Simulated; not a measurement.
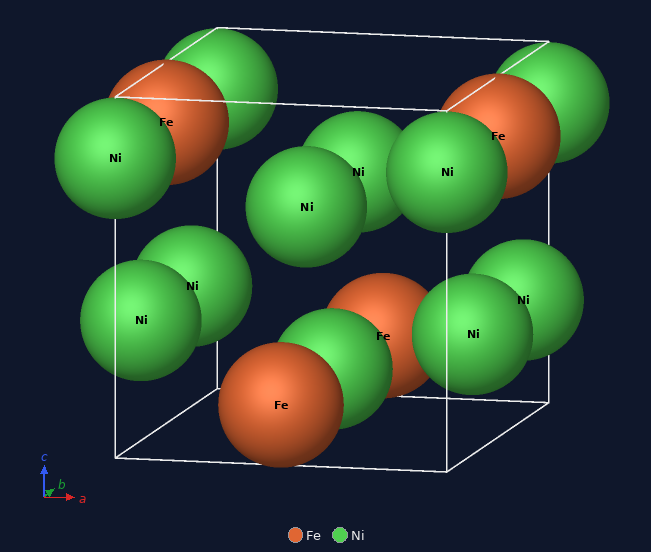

An orthographic spheres-only view of the structure, slightly off an axis. Thin lines show the conventional unit cell, with boundary atoms drawn in all their periodic places. Cell: a = 4.06 Å, b = 5.02 Å, c = 4.35 Å, α = 90.00°, β = 90.00°, γ = 90.00°.

It goes back to a structure listed in the Materials Project. Earlier steps of the study, as a rule a relaxation of our own, may have changed the cell and positions, so they can lie some per cent off the listed ones. It went into a calculation with the program.

Q: Characterise what is shown.

A: Its composition is FeNi3. The atoms follow space group Pmmn (No. 59); the Bravais lattice is primitive orthorhombic. In the cell are 2 Fe, 6 Ni, which makes 2 formula units. Each Fe has twelve Ni in an anticuboctahedral arrangement at about 2.5 Å. Around each Ni lie eight Ni and four Fe in an anticuboctahedral arrangement (about 2.5 Å to Ni, 2.5 Å to Fe).

Theory: DFT PBE, scalar-relativistic, plane waves, PAW. Numerical settings: a kinetic-energy cutoff of 420 eV, k-points on a 10×8×10 grid, Gaussian smearing of 0.1 eV, collinear spins.

Q: Which atoms carry magnetic moments in this run, and how do they order?

A: The state reached is ferromagnetic. Sizes: Fe 2.8 μB and Ni 0.7 μB; net moment 9.3 μB in the run's cell of 8 atoms.

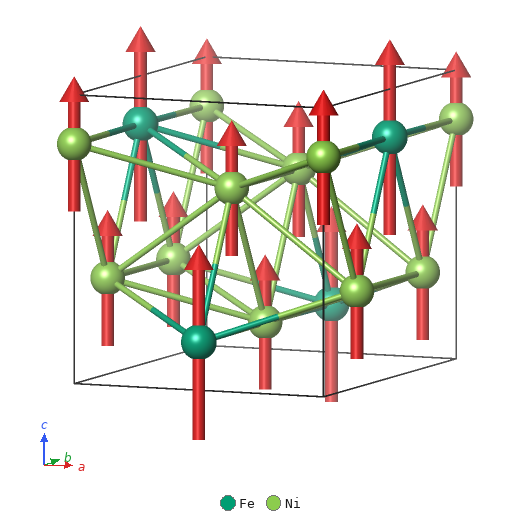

Site moments above 0.25 μB as arrows, small induced ones on non-metal atoms left out (red along the largest or up, blue against, purple across). The run's cell of 8 atoms is drawn.

Q: Is it conducting or gapped at this level?

A: No gap: in this calculation bands cross the Fermi level.

Q: What charge does Bader's analysis assign to each element?

A: Fe +0.40 e; Ni -0.13 e.

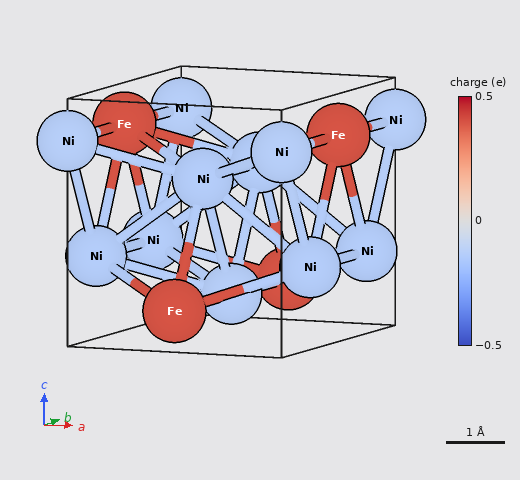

The atoms coloured by those charges. The run's cell of 8 atoms is drawn.

Q: Is the structure relaxed at this level of theory?

A: Yes. All forces vanish to within 0.01 eV/Å. The pressure is 0.0 GPa, close to zero.

Time and hardware: a run of the calculation behind this (8 atoms in its input, 2 SCF iterations) needed 2.4 min of wall time on 4 threads of Intel Xeon Platinum 8259CL (Skylake/Cascade Lake), with a peak memory of 2.1 GiB. Launch command: `dft run input.yaml --threads 4 --pin off --max-ram 8192MiB --backend cpu --events-out ev --progress --plain --runs-dir out`. The host was shared, so the time is rough. The program was a development build.
